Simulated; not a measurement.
**What a change does: single-point calculation on TiRu**

System: TiRu (Pm-3m, 2 atoms in the cell).
Method of run A: Kohn-Sham DFT of a periodic cell, PBE0, built-in PAW, no spin polarisation.

The structure derives from an entry of the Crystallography Open Database. Text and figures count atoms from 1; the logs count them from 0 in places.

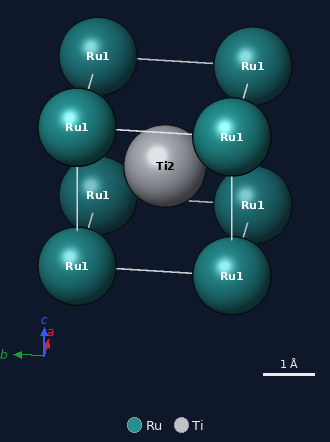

The input geometry (spheres-only view of the cell of the calculation, seen at an oblique angle; atoms are numbered from 1 in the order of the input).

## Input, run A
```yaml
crystal:
  lattice:
    - [3.0873118502, 0.0, 0.0]
    - [0.0, 3.0873118502, 0.0]
    - [0.0, 0.0, 3.0873118502]
  atoms:
    - { symbol: Ru, position: [0.0, 0.0, 0.0] }
    - { symbol: Ti, position: [0.5, 0.5, 0.5] }
hamiltonian:
  xc: pbe0
  pseudopotentials: { kind: paw }
kpoints:
  mp_grid: { grid: [4, 4, 4] }
scf:
  occupations: { method: fermi_dirac, width: 0.05 }
output:
  forces: true
  stress: true
  eigenvalues: true
```

Launched with:
```bash
dft run input.yaml --threads 2 --pin off --max-ram 5632MiB --backend cpu --events-out ev --progress --plain --runs-dir out
```

Hardware: 2 threads of Intel Xeon @ 2.50GHz (Skylake/Cascade Lake), 189 GiB of memory available, shared host.

## Output, shortened to warnings, some set-up lines, iterations and results (run A)
```
Warning: output.stress: scf.convergence.dr2_threshold = 1e-7 eV (the SCF's general default) is looser than the 2e-10 eV advised for a printed stress (1e-10 eV for each atom of the cell: 2). What an SCF threshold leaves in a stress goes as its square root, and in the free energy as the threshold itself, and one threshold admits the most on a small cell: of the crystals measured, under no hybrid …
Warning: output.stress: scf.exx.energy_threshold = 1e-6 eV is looser than the 2e-8 eV advised for a stress under a hybrid functional (1e-8 eV for each atom of the cell: 2). Every SCF of the exchange loop can meet its threshold on dr2 while the loop round them stops early: no threshold on dr2 bounds what that leaves in the stress. Set scf.exx.energy_threshold to 2e-8 eV or tighter. The threshold …
Basis set: ecut = 420 eV, 587 PW (Γ), exchange–correlation on 48×48×48 points (8 copies of the dense FFT grid, shifted against one another)
Symmetry: 48 space group operations
k-points: 10 of 64
Initial density: superposition of atomic densities (neutral atoms: chi_scale 0, normalization atom), corrected by the library's trained network
[...]
SCF iter   1: F=—  HF=-8379.791164 eV  |F-HF|=—  |Δ(HF+E_count)|=         —  Δρ=1.77e-2  dr2=1.45e-1  ethr=1.77e-3  ⟨swp⟩=4.3  Hψ=645  notcnv=0
SCF iter   2: F=—  HF=-8379.781955 eV  |F-HF|=—  |Δ(HF+E_count)|=   9.21e-3  Δρ=7.24e-3  dr2=2.62e-2  ethr=5.17e-4  ⟨swp⟩=2.4  Hψ=364  notcnv=0
SCF iter   3: F=—  HF=-8379.780688 eV  |F-HF|=—  |Δ(HF+E_count)|=   1.27e-3  Δρ=1.54e-3  dr2=5.90e-4  ethr=2.18e-6  ⟨swp⟩=2.6  Hψ=758  notcnv=0  defer=1
SCF iter   4: F=—  HF=-8379.780500 eV  |F-HF|=—  |Δ(HF+E_count)|=   1.87e-4  Δρ=2.85e-4  dr2=1.76e-5  ethr=2.11e-6  ⟨swp⟩=3.6  Hψ=405  notcnv=0  defer=1
SCF iter   5: F=—  HF=-8379.780504 eV  |F-HF|=—  |Δ(HF+E_count)|=   3.85e-6  Δρ=6.32e-5  dr2=4.86e-7  ethr=6.29e-8  ⟨swp⟩=4.0  Hψ=411  notcnv=0  defer=1
[... 45 lines ...]
SCF iter   5: F=—  HF=-8380.930665 eV  |F-HF|=—  |Δ(HF+E_count)|=   1.13e-8  Δρ=2.03e-6  dr2=1.78e-8  ethr=3.53e-12  ⟨swp⟩=5.0  Hψ=533  notcnv=0
SCF iter   6: F=—  HF=-8380.930665 eV  |F-HF|=—  |Δ(HF+E_count)|=  1.60e-10  Δρ=1.32e-7  dr2=1.72e-8  ethr=1.92e-12  ⟨swp⟩=3.7  Hψ=361  notcnv=0
SCF iter   7: F=—  HF=-8380.930665 eV  |F-HF|=—  |Δ(HF+E_count)|=   1.89e-7  Δρ=8.45e-6  dr2=1.84e-8  ethr=1.00e-12  ⟨swp⟩=5.6  Hψ=566  notcnv=0
SCF iter   8: F=-8380.930665 eV  HF=-8380.930665 eV  |F-HF|=5.46e-11  |Δ(HF+E_count)|=   3.07e-9  Δρ=5.64e-7  dr2=3.04e-9  ethr=1.00e-12  ⟨swp⟩=4.9  Hψ=533  notcnv=0
SCF 7 converged in 8 iterations: F = -8380.930665 eV  dr2 = 3.04e-9
  Residual-converged pass: ⟨swp⟩=2.0  Hψ=214  notcnv=0  max |occ|·‖R‖ = 2.4e-6 eV (tolerance 2.4e-6 eV)  dr2=3.04e-9  dr2_onsite=4.39e-12  max |Δocc| = 1.1e-13
hybrid outer 2: dexx = +2.030e-6 eV, tail = 1.05e-8 eV, Δε = 1.43e-3 eV (about 5.83e-5 eV left of the loop's levels)
hybrid SCF converged: 2 outer / 18 inner (+0 warm-up), last move |dexx| = 2.03e-6 eV, tail = 1.05e-8 eV
Stability not checked: this state was not tested for a lower state beside it, because the functional holds exact exchange (a hybrid, or Hartree-Fock), whose exchange loop this test does not read (fock_operator; see scf.lower_state_search)
Free energy (F): -8380.930665 eV
Frozen-core exchange: fock
Harris-Foulkes:  -8380.930665 eV  (|F-HF|=5.46e-11)
Internal energy: -8380.924139 eV  (E = F + TS)
E sigma→0 (E₀):  -8380.927402 eV
Entropy (-TS):   -0.006527 eV (-3.263 meV/atom)
Fermi energy:    19.703696 eV
--- Per-component energies (eV) ---
  E_band       = -301.772792
  E_kinetic    = 786.267902
  E_local      = -2089.712588  (includes V_loc(G=0)·N_el)
  E_nonlocal   = 343.643241
  E_hartree    = 740.547261
  E_xc         = -223.747896
  E_vxc        = -280.221796  (∫ρ·V_xc dr)
  E_exx        = -105.874312  (= α·E_x^exact, valence–valence)
  E_paw        = -4466.538036  (= ΣΔE_a)
  E_vpaw       = -331.095565  (= ΣTr[D̂ρ^β])
  E_aug_tail   = -0.000066  (compensation charges beyond the density's cutoff)
  E_ewald      = -3364.853974
  E_core_change = -0.655671  (= ΣΔE_core)
  E_smearing   = -0.006527  (= −TS)
  E_closure    = 0.000000  (closes the sum)
  Σ components = -8380.930665   (vs F -8380.930665, Δ=0.00e0)
--- Forces (eV/Å), atoms counted from 1 ---
  atom   1  Ru    -0.00000000    -0.00000000    -0.00000000
  atom   2  Ti     0.00000000     0.00000000     0.00000000
  max |Σ_I F_I| component: 3.09e-29 eV/Å
--- Stress (GPa, compression-positive) ---
       -6.555116       0.000000       0.000000
        0.000000      -6.555116       0.000000
        0.000000       0.000000      -6.555116
  P = ⅓ Tr σ = -6.5551 GPa (-65.551 kbar)
```

For run B the input was changed thus:
```diff
-    - [3.0873118502, 0.0, 0.0]
-    - [0.0, 3.0873118502, 0.0]
-    - [0.0, 0.0, 3.0873118502]
+    - [3.1073598915, 0.0, 0.0]
+    - [0.0, 3.1073598915, 0.0]
+    - [0.0, 0.0, 3.1073598915]
```

Predict how the results change.

With the same functional and potentials, run B lies 15.5 meV per atom higher. The pressure goes from −6.56 to −10.61 GPa. The volume per atom goes from 14.71 to 15.00 Å³. The cell is scaled evenly with the atoms at fixed fractional positions, so −ΔP/Δ ln V estimates the bulk modulus midway between the two volumes: about 210 GPa. The SCF takes 50 iterations against 48.

## Output, shortened to warnings, some set-up lines, iterations and results (run B)
```
Warning: output.stress: scf.convergence.dr2_threshold = 1e-7 eV (the SCF's general default) is looser than the 2e-10 eV advised for a printed stress (1e-10 eV for each atom of the cell: 2). What an SCF threshold leaves in a stress goes as its square root, and in the free energy as the threshold itself, and one threshold admits the most on a small cell: of the crystals measured, under no hybrid …
Warning: output.stress: scf.exx.energy_threshold = 1e-6 eV is looser than the 2e-8 eV advised for a stress under a hybrid functional (1e-8 eV for each atom of the cell: 2). Every SCF of the exchange loop can meet its threshold on dr2 while the loop round them stops early: no threshold on dr2 bounds what that leaves in the stress. Set scf.exx.energy_threshold to 2e-8 eV or tighter. The threshold …
Basis set: ecut = 420 eV, 587 PW (Γ), exchange–correlation on 48×48×48 points (8 copies of the dense FFT grid, shifted against one another)
Symmetry: 48 space group operations
k-points: 10 of 64
Initial density: superposition of atomic densities (neutral atoms: chi_scale 0, normalization atom), corrected by the library's trained network
[...]
SCF iter   1: F=—  HF=-8379.779582 eV  |F-HF|=—  |Δ(HF+E_count)|=         —  Δρ=1.65e-2  dr2=1.31e-1  ethr=1.77e-3  ⟨swp⟩=4.4  Hψ=649  notcnv=0
SCF iter   2: F=—  HF=-8379.771534 eV  |F-HF|=—  |Δ(HF+E_count)|=   8.05e-3  Δρ=7.04e-3  dr2=2.57e-2  ethr=4.68e-4  ⟨swp⟩=2.4  Hψ=365  notcnv=0
SCF iter   3: F=—  HF=-8379.770251 eV  |F-HF|=—  |Δ(HF+E_count)|=   1.28e-3  Δρ=1.55e-3  dr2=6.17e-4  ethr=2.29e-6  ⟨swp⟩=2.5  Hψ=747  notcnv=0
SCF iter   4: F=—  HF=-8379.770060 eV  |F-HF|=—  |Δ(HF+E_count)|=   1.91e-4  Δρ=2.62e-4  dr2=1.18e-5  ethr=2.20e-6  ⟨swp⟩=3.5  Hψ=402  notcnv=0
SCF iter   5: F=—  HF=-8379.770065 eV  |F-HF|=—  |Δ(HF+E_count)|=   4.61e-6  Δρ=6.32e-5  dr2=3.72e-7  ethr=4.22e-8  ⟨swp⟩=4.0  Hψ=437  notcnv=0
[... 47 lines ...]
SCF iter   5: F=—  HF=-8380.899644 eV  |F-HF|=—  |Δ(HF+E_count)|=   1.16e-8  Δρ=2.48e-6  dr2=1.96e-8  ethr=3.57e-12  ⟨swp⟩=5.0  Hψ=523  notcnv=0
SCF iter   6: F=—  HF=-8380.899644 eV  |F-HF|=—  |Δ(HF+E_count)|=  2.58e-10  Δρ=1.80e-7  dr2=1.87e-8  ethr=3.19e-12  ⟨swp⟩=3.9  Hψ=354  notcnv=0
SCF iter   7: F=—  HF=-8380.899644 eV  |F-HF|=—  |Δ(HF+E_count)|=   2.01e-7  Δρ=8.68e-6  dr2=1.95e-8  ethr=1.00e-12  ⟨swp⟩=5.6  Hψ=560  notcnv=0
SCF iter   8: F=-8380.899644 eV  HF=-8380.899644 eV  |F-HF|=6.91e-11  |Δ(HF+E_count)|=   3.22e-9  Δρ=6.22e-7  dr2=3.37e-9  ethr=1.00e-12  ⟨swp⟩=5.0  Hψ=528  notcnv=0
SCF 7 converged in 8 iterations: F = -8380.899644 eV  dr2 = 3.37e-9
  Residual-converged pass: ⟨swp⟩=2.0  Hψ=216  notcnv=0  max |occ|·‖R‖ = 2.4e-6 eV (tolerance 2.4e-6 eV)  dr2=3.37e-9  dr2_onsite=5.30e-12  max |Δocc| = 2.8e-13
hybrid outer 2: dexx = +2.129e-6 eV, tail = 1.12e-8 eV, Δε = 1.45e-3 eV (about 6.08e-5 eV left of the loop's levels)
hybrid SCF converged: 2 outer / 18 inner (+0 warm-up), last move |dexx| = 2.13e-6 eV, tail = 1.12e-8 eV
Stability not checked: this state was not tested for a lower state beside it, because the functional holds exact exchange (a hybrid, or Hartree-Fock), whose exchange loop this test does not read (fock_operator; see scf.lower_state_search)
Free energy (F): -8380.899644 eV
Frozen-core exchange: fock
Harris-Foulkes:  -8380.899644 eV  (|F-HF|=6.91e-11)
Internal energy: -8380.893129 eV  (E = F + TS)
E sigma→0 (E₀):  -8380.896387 eV
Entropy (-TS):   -0.006515 eV (-3.257 meV/atom)
Fermi energy:    19.225541 eV
--- Per-component energies (eV) ---
  E_band       = -313.251422
  E_kinetic    = 784.914877
  E_local      = -2120.483275  (includes V_loc(G=0)·N_el)
  E_nonlocal   = 343.584841
  E_hartree    = 750.429373
  E_xc         = -223.377464
  E_vxc        = -279.724800  (∫ρ·V_xc dr)
  E_exx        = -105.742376  (= α·E_x^exact, valence–valence)
  E_paw        = -4466.418751  (= ΣΔE_a)
  E_vpaw       = -330.917148  (= ΣTr[D̂ρ^β])
  E_aug_tail   = -0.000049  (compensation charges beyond the density's cutoff)
  E_ewald      = -3343.144634
  E_core_change = -0.655671  (= ΣΔE_core)
  E_smearing   = -0.006515  (= −TS)
  E_closure    = 0.000000  (closes the sum)
  Σ components = -8380.899644   (vs F -8380.899644, Δ=0.00e0)
--- Forces (eV/Å), atoms counted from 1 ---
  atom   1  Ru    -0.00000000    -0.00000000    -0.00000000
  atom   2  Ti     0.00000000    -0.00000000    -0.00000000
  max |Σ_I F_I| component: 5.13e-30 eV/Å
--- Stress (GPa, compression-positive) ---
      -10.611187      -0.000000       0.000000
       -0.000000     -10.611187       0.000000
        0.000000       0.000000     -10.611187
  P = ⅓ Tr σ = -10.6112 GPa (-106.112 kbar)
```

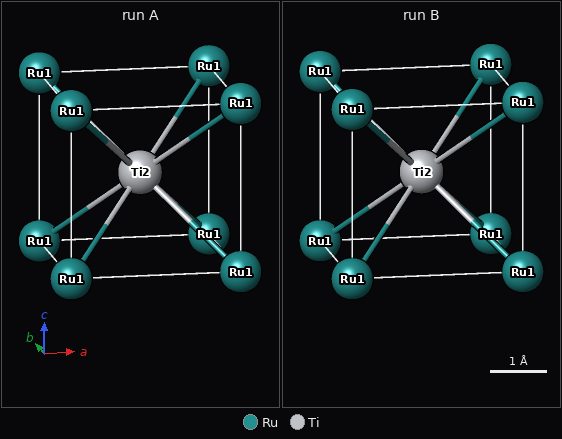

The two input geometries at one scale (ball-and-stick view of the cell of the calculation, seen slightly off an axis). The atoms keep their places relative to the cell (all moves are under 0.005 Å). The drawn cell changes as follows: a = b = c 3.087 → 3.107 Å (+0.6 %); the volume changes by +2.0 %. Among the contacts that change: Ru1–Ti2 2.674 → 2.691 Å.

## The two runs side by side

| quantity | run A | run B |
| --- | --- | --- |
| outcome | converged | converged |
| free energy per atom (eV) | −4190.4653 | −4190.4498 |
| energy per atom, smearing taken to zero (eV) | −4190.4637 | −4190.4482 |
| gap on the mesh (eV) | 0.00 | 0.00 |
| pressure (GPa) | −6.56 | −10.61 |
| volume per atom (Å³) | 14.71 | 15.00 |
| largest force (eV/Å) | 0.000 | 0.000 |
| SCF iterations | 48 | 50 |
| irreducible k-points | 10 | 10 |
| plane waves at Γ | 587 | 587 |
| wall time (shared host) | 37 s | 44 s |

For both runs: Warnings: the exchange loop's threshold is looser than advised for the stress; the SCF threshold is looser than advised for the printed stress. The k-point mesh may be coarse for a cell of this size, so the results may not be converged.
